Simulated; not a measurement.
Single-point calculation, with input and output: Ti16O33 (part 3 of 3)

The same run, continued: Ti16O33 (defect cell, 49 atoms in the cell); DFT PBE, scalar-relativistic, plane waves, PAW, spin-polarised; cutoff 420 eV, 2×2×2 k-mesh, Gaussian smearing of 0.05 eV, collinear spins. The structure derives from an entry of the Crystallography Open Database.

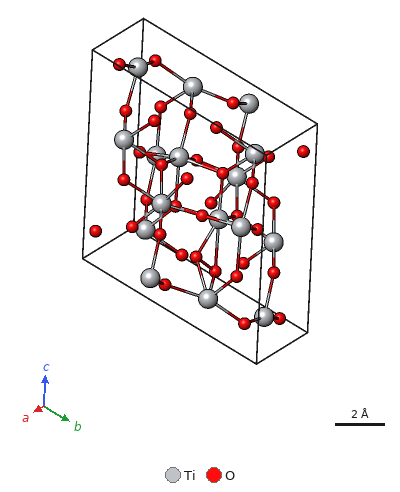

Fig. 1: The input geometry (ball-and-stick view of the cell of the calculation, seen slightly off an axis). An atom can appear more than once, as a periodic image.

Output, continued
```
  k-point 2 ↑: bands = ["-47.1368", "-47.0923", "-47.0824", "-47.0718", "-47.0693", "-47.0683", "-47.0652", "-47.0569", "-47.0407", "-47.0353", "-47.0293", "-47.0133", "-47.0102", "-46.9984", "-46.9695", "-46.9661", "-23.5652", "-23.5173", "-23.5103", "-23.4957", "-23.4822", "-23.4775", "-23.4711", "-23.4618", "-23.4585", "-23.4522", "-23.4245", "-23.4217", "-23.4159", "-23.4092", "-23.3965", "-23.3814", "-23.3743", "-23.3537", "-23.3508", "-23.3474", "-23.3356", "-23.3307", "-23.3208", "-23.3152",
      "-23.3122", "-23.3078", "-23.3019", "-23.2942", "-23.2891", "-23.2871", "-23.2857", "-23.2805", "-23.2731", "-23.2653", "-23.2616", "-23.2571", "-23.2509", "-23.2491", "-23.2484", "-23.2392", "-23.2310", "-23.2278", "-23.2231", "-23.2142", "-23.2070", "-23.2040", "-23.1998", "-23.1725", "-12.6164", "-8.2110", "-8.1138", "-7.8839", "-7.8304", "-7.7882", "-7.7042", "-7.3787", "-7.3417", "-7.3302", "-7.2897", "-7.2624", "-7.2472", "-7.1797", "-7.1697", "-7.1621",
      "-7.1284", "-7.1103", "-7.0712", "-6.9862", "-6.9839", "-6.9395", "-6.9341", "-6.9172", "-6.8964", "-6.8943", "-6.8579", "-6.8438", "-6.8382", "-6.8144", "-6.7838", "-6.7693", "-5.1326", "3.0609", "3.4064", "3.7183", "4.4960", "4.5432", "4.6134", "4.6530", "4.6762", "4.7809", "4.8234", "4.8417", "4.8825", "4.9097", "4.9335", "4.9465", "4.9774", "5.0294", "5.0425", "5.0857", "5.1637", "5.1888", "5.2816", "5.3223",
      "5.3567", "5.3901", "5.4547", "5.4733", "5.5228", "5.5992", "5.6258", "5.6488", "5.6963", "5.7410", "5.8414", "5.9189", "6.0123", "6.0705", "6.1010", "6.1654", "6.2118", "6.2347", "6.2996", "6.3273", "6.4034", "6.4289", "6.6204", "6.6560", "6.6977", "6.7181", "6.7908", "6.8582", "6.8740", "6.9254", "7.0674", "7.1226", "7.1336", "7.2512", "7.2877", "7.3031", "7.3593", "7.3810", "7.4768", "7.4945",
      "7.5419", "7.6177", "7.6550", "7.6812", "7.7355", "7.7633", "7.8185", "7.8276", "7.8524", "7.8965", "7.9295", "7.9586", "7.9829", "7.9990", "8.0896", "8.1738", "8.2127", "8.2502", "8.4058", "8.4226", "8.4754", "8.5129", "8.5329", "8.5851", "8.6363", "8.6828", "8.7281", "8.7534", "8.8206", "8.8458", "8.9309", "8.9967", "9.0655", "9.1518", "9.4958", "11.9913", "12.0507", "12.1113", "12.1262", "12.1586",
      "12.1937", "12.2156", "12.2388", "12.2982", "12.3270", "12.3433", "12.3661", "12.3834", "12.4155", "12.4419", "12.4817", "12.4984", "12.5260", "12.5906", "12.6474", "12.7163", "12.7771", "12.8652", "12.9048", "12.9595", "12.9647", "12.9823", "12.9860", "13.0197", "13.0549", "13.0811", "13.0987", "13.1220", "13.1543", "13.1890", "13.2909", "13.3330", "13.3812", "13.4364", "13.5013", "13.5599", "13.5877", "13.6137", "13.6801", "13.7076",
      "13.7369", "13.8307", "14.0514", "14.4331", "14.4929"]
  k-point 7 ↓: bands = ["-47.1368", "-47.0922", "-47.0820", "-47.0716", "-47.0711", "-47.0676", "-47.0652", "-47.0563", "-47.0402", "-47.0365", "-47.0291", "-47.0131", "-47.0102", "-46.9984", "-46.9695", "-46.9659", "-23.5647", "-23.5139", "-23.5099", "-23.5005", "-23.4973", "-23.4890", "-23.4778", "-23.4697", "-23.4535", "-23.4475", "-23.4245", "-23.4107", "-23.4002", "-23.3946", "-23.3881", "-23.3831", "-23.3735", "-23.3673", "-23.3505", "-23.3446", "-23.3395", "-23.3354", "-23.3268", "-23.3210",
      "-23.3157", "-23.3015", "-23.2954", "-23.2931", "-23.2903", "-23.2798", "-23.2764", "-23.2683", "-23.2638", "-23.2629", "-23.2578", "-23.2557", "-23.2535", "-23.2514", "-23.2452", "-23.2407", "-23.2365", "-23.2281", "-23.2230", "-23.2190", "-23.2152", "-23.2121", "-23.2044", "-23.1786", "-12.6156", "-8.0852", "-8.0124", "-7.8701", "-7.8485", "-7.8134", "-7.7147", "-7.5476", "-7.5014", "-7.4727", "-7.4360", "-7.3039", "-7.2658", "-7.2438", "-7.1887", "-7.1212",
      "-7.0674", "-6.9963", "-6.9747", "-6.9587", "-6.9324", "-6.9296", "-6.9118", "-6.8982", "-6.8772", "-6.8672", "-6.8606", "-6.8438", "-6.8071", "-6.7793", "-6.7650", "-6.7456", "-5.1396", "3.0663", "3.3564", "3.7201", "4.3955", "4.4351", "4.6567", "4.7018", "4.7122", "4.7258", "4.7711", "4.8117", "4.8202", "4.8746", "4.9741", "5.0034", "5.0252", "5.0560", "5.0914", "5.1719", "5.1946", "5.2335", "5.3113", "5.3175",
      "5.3409", "5.3754", "5.4206", "5.4417", "5.4882", "5.4984", "5.5889", "5.6458", "5.7166", "5.7615", "5.8185", "5.8406", "5.9184", "5.9992", "6.0179", "6.1169", "6.2564", "6.3260", "6.3989", "6.4511", "6.5088", "6.5464", "6.5814", "6.6535", "6.6966", "6.7206", "6.7662", "6.8789", "6.9383", "7.0902", "7.1335", "7.1588", "7.2273", "7.2664", "7.3327", "7.3565", "7.4255", "7.4362", "7.4718", "7.4917",
      "7.5555", "7.6055", "7.6237", "7.6843", "7.7128", "7.7168", "7.7704", "7.7799", "7.8436", "7.8840", "7.9007", "7.9112", "7.9543", "7.9760", "8.0211", "8.0366", "8.1471", "8.1700", "8.2607", "8.3346", "8.3670", "8.4178", "8.4757", "8.6122", "8.6603", "8.7584", "8.7912", "8.8332", "8.9213", "8.9390", "8.9700", "9.0653", "9.0976", "9.1793", "9.4908", "11.9147", "11.9715", "12.0757", "12.1091", "12.2289",
      "12.2745", "12.2904", "12.3194", "12.3358", "12.3772", "12.4103", "12.4508", "12.4947", "12.5051", "12.5317", "12.5612", "12.6139", "12.6858", "12.7037", "12.7523", "12.7689", "12.8121", "12.8512", "12.8709", "12.8818", "12.9361", "12.9394", "12.9806", "13.0114", "13.0159", "13.0322", "13.0485", "13.0867", "13.1120", "13.1218", "13.1497", "13.1750", "13.1945", "13.2440", "13.2461", "13.2912", "13.3430", "13.3991", "13.7075", "13.7427",
      "13.8149", "13.8321", "14.0808", "14.4302", "14.5067"]
--- Löwdin populations: 49 sites ---
  site symbol       q [e]    m [muB]
     0     Ti     10.6473     0.0000
     1     Ti     10.6766     0.0000
     2     Ti     10.6435     0.0000
     3     Ti     10.6427     0.0000
     4     Ti     10.6439     0.0000
     5     Ti     10.6844     0.0000
     6     Ti     10.6401     0.0000
     7     Ti     10.6445     0.0000
     8     Ti     10.6544     0.0000
     9     Ti     10.6417     0.0000
    10     Ti     10.6554     0.0000
    11     Ti     10.6459     0.0000
    12     Ti     10.6518     0.0000
    13     Ti     10.6377     0.0000
    14     Ti     10.6448     0.0000
    15     Ti     10.6461     0.0000
    16      O      6.6434    -0.0000
    17      O      6.6379    -0.0000
    18      O      6.6375    -0.0000
    19      O      6.6383    -0.0000
    20      O      6.6371    -0.0000
    21      O      6.3512    -0.0000
    22      O      6.6349    -0.0000
    23      O      6.6263    -0.0000
    24      O      6.6412    -0.0000
    25      O      6.6408    -0.0000
    26      O      6.6390    -0.0000
    27      O      6.6316    -0.0000
    28      O      6.6291    -0.0000
    29      O      6.6404    -0.0000
    30      O      6.6436    -0.0000
    31      O      6.6455    -0.0000
    32      O      6.6499    -0.0000
    33      O      6.6369    -0.0000
    34      O      6.6277    -0.0000
    35      O      6.6303    -0.0000
    36      O      6.6434    -0.0000
    37      O      6.6310    -0.0000
    38      O      6.6577    -0.0000
    39      O      6.6358    -0.0000
    40      O      6.6433    -0.0000
    41      O      6.6372    -0.0000
    42      O      6.6386    -0.0000
    43      O      6.6316    -0.0000
    44      O      6.6342    -0.0000
    45      O      6.5996    -0.0000
    46      O      6.6308    -0.0000
    47      O      6.6290    -0.0000
    48      O      6.2508    -0.0000
  spilling = 0.003266 (of n_electrons = 390.000000)
--- Bader charges: 49 sites ---
  site symbol  charge [e]  shift [e]    m [muB]
     0     Ti      2.2694     0.0044     0.0000
     1     Ti      2.2472     0.0037     0.0000
     2     Ti      2.2692     0.0045     0.0000
     3     Ti      2.2710     0.0045     0.0000
     4     Ti      2.2738     0.0044     0.0000
     5     Ti      2.2418     0.0044     0.0000
     6     Ti      2.2708     0.0042     0.0000
     7     Ti      2.2740     0.0045     0.0000
     8     Ti      2.2692     0.0047     0.0000
     9     Ti      2.2759     0.0044     0.0000
    10     Ti      2.2548     0.0052     0.0000
    11     Ti      2.2735     0.0046     0.0000
    12     Ti      2.2693     0.0046     0.0000
    13     Ti      2.2774     0.0041     0.0000
    14     Ti      2.2684     0.0043     0.0000
    15     Ti      2.2712     0.0049     0.0000
    16      O     -1.1350     0.0022     0.0000
    17      O     -1.1292     0.0022     0.0000
    18      O     -1.1307     0.0023     0.0000
    19      O     -1.1321     0.0022     0.0000
    20      O     -1.1382     0.0022     0.0000
    21      O     -0.6169     0.0001     0.0000
    22      O     -1.1349     0.0023     0.0000
    23      O     -1.1257     0.0024     0.0000
    24      O     -1.1410     0.0022     0.0000
    25      O     -1.1401     0.0022     0.0000
    26      O     -1.1252     0.0022     0.0000
    27      O     -1.1318     0.0023     0.0000
    28      O     -1.1183     0.0020     0.0000
    29      O     -1.1373     0.0021     0.0000
    30      O     -1.1399     0.0021     0.0000
    31      O     -1.1388     0.0022     0.0000
    32      O     -1.1475     0.0021     0.0000
    33      O     -1.1352     0.0024     0.0000
    34      O     -1.1368     0.0029     0.0000
    35      O     -1.1404     0.0022     0.0000
    36      O     -1.1407     0.0023     0.0000
    37      O     -1.1204     0.0022     0.0000
    38      O     -1.1477     0.0020     0.0000
    39      O     -1.1344     0.0023     0.0000
    40      O     -1.1369     0.0021     0.0000
    41      O     -1.1386     0.0021     0.0000
    42      O     -1.1357     0.0021     0.0000
    43      O     -1.1294     0.0024     0.0000
    44      O     -1.1331     0.0022     0.0000
    45      O     -1.0879     0.0029     0.0000
    46      O     -1.1286     0.0024     0.0000
    47      O     -1.1221     0.0023     0.0000
    48      O     -0.5466     0.0015     0.0000
  estimated error of the sums over rays = 5.2e-4 e
```

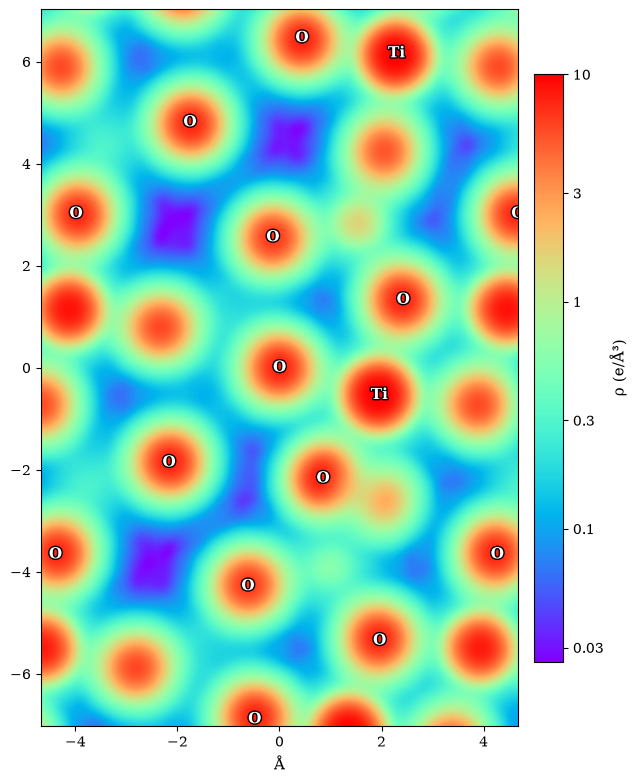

Fig. 2: Valence electron density on the (101) plane of the calculation cell. The section cuts through Ti and O sites. Ti–O (1.88 Å): ρ is about 0.84 e/Å³ halfway. Ti–O (1.92 Å): ρ is about 0.77 e/Å³ halfway. Ti–O (1.97 Å): the density is about 0.68 e/Å³ at the midpoint. Ti–O (2.03 Å): ρ is about 0.58 e/Å³ halfway. Ti–O (2.03 Å): the density is about 0.58 e/Å³ at the midpoint. Away from the nuclei the density in this plane falls to 0.03 e/Å³ at its lowest. The plotted fields are those of the smooth pseudo-waves, so they aren't physical inside the PAW spheres.

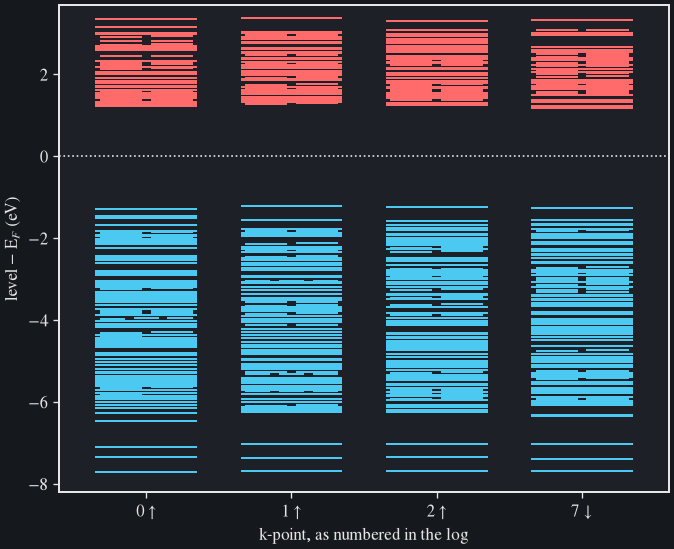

Fig. 3: Kohn–Sham levels near the Fermi level (dotted) at the few k-points that the log prints; levels within 0.02 eV of each other stand side by side. Among these points the highest filled and lowest empty levels are 2.38 eV apart; the gap on the full mesh, 2.34 eV, has an edge at a point that isn't printed.

Results in brief

| quantity | value |
| --- | --- |
| outcome | converged |
| electrons treated | 390 |
| free energy | −58780.8874 eV |
| Fermi energy | 10.742 eV |
| gap on the k-point mesh | 2.34 eV |
| net moment of the cell | 0.00 μB |
| integrated absolute moment | 0.00 μB |
| largest force (length of the vector) | 0.048 eV/Å |
| hardware | 4 threads of Arm Neoverse V2, 24 GiB of memory available, shared host |
| wall time | 3.5 min (CPU time 14 min) |
| peak memory | 3.3 GiB |

Notes

The program warns: starting moments were lost or changed.
